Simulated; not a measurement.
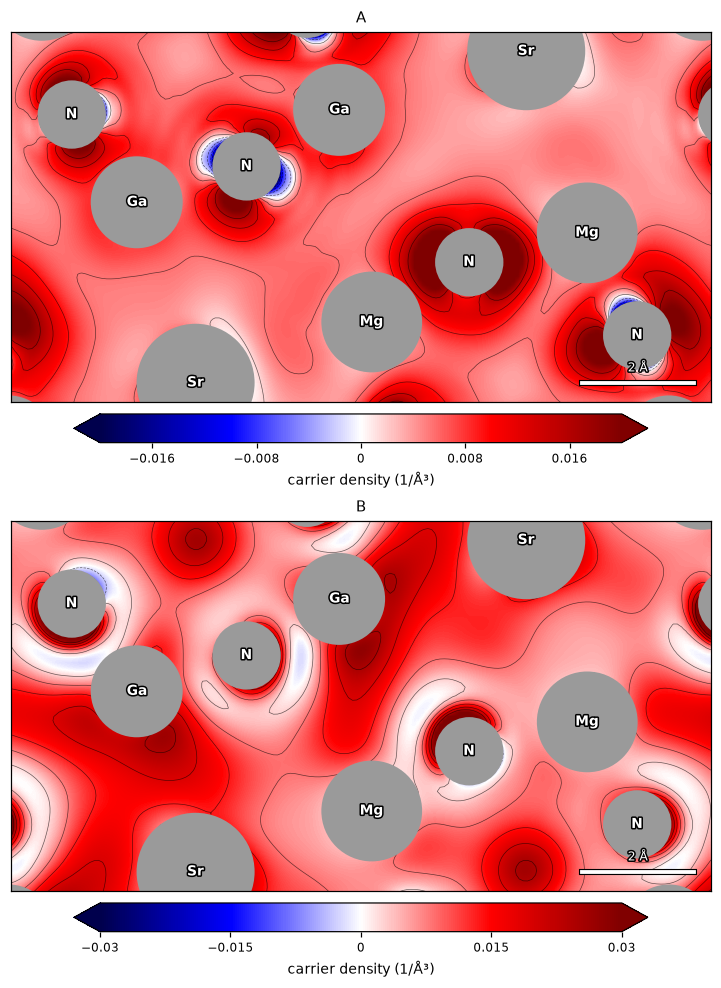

SrMg₂Ga₂N₄, doped once with holes and once with electrons (0.25 e in the calculation's cell of 9 atoms, uniform background, atoms fixed). Each panel shows the carrier's density (positive where it sits) on the (010) plane of the conventional cell; grey discs cover the cores. Cores are masked to 1.0 Å (Sr), 0.9 Å (Mg), 0.8 Å (Ga) and 0.6 Å (N).

Space group Cm; the calculation finds a residual pressure of about 3 GPa at this fixed cell. The cell comes from a database of computed structures, not from a measurement.

Level of theory: DFT PBE, scalar-relativistic, plane waves, PAW.

Tell the hole from the electron.

Answer. A is the hole: outside the cores it is densest at the edge of the masked core of N; it divides as N about 75 %, Ga about 10 %, Sr about 10 % and Mg little. B is the electron: outside the cores it is densest at the edge of the masked core of N; it divides as N about 55 %, Sr about 20 %, Ga about 20 % and Mg little. Shares are sums over atomic cells sized by the Bader volumes, which fill 15 % (Sr), 10 % (Mg), 20 % (Ga) and 60 % (N) of the cell, so only an excess over these marks a preference; they are shares of the net change, screening included, and the band-edge orbitals themselves can be more concentrated.

Timing: 3 timed runs behind this (inputs of 9 atoms) took 2.7 to 2.8 min of wall time each, on 2 threads of Arm Neoverse N1. Launch command: `dft run input.yaml --threads 2 --pin off --max-ram 4096MiB --backend cpu --events-out ev --progress --plain --runs-dir out`. The hosts were shared, so the times are rough. The program was a development build.
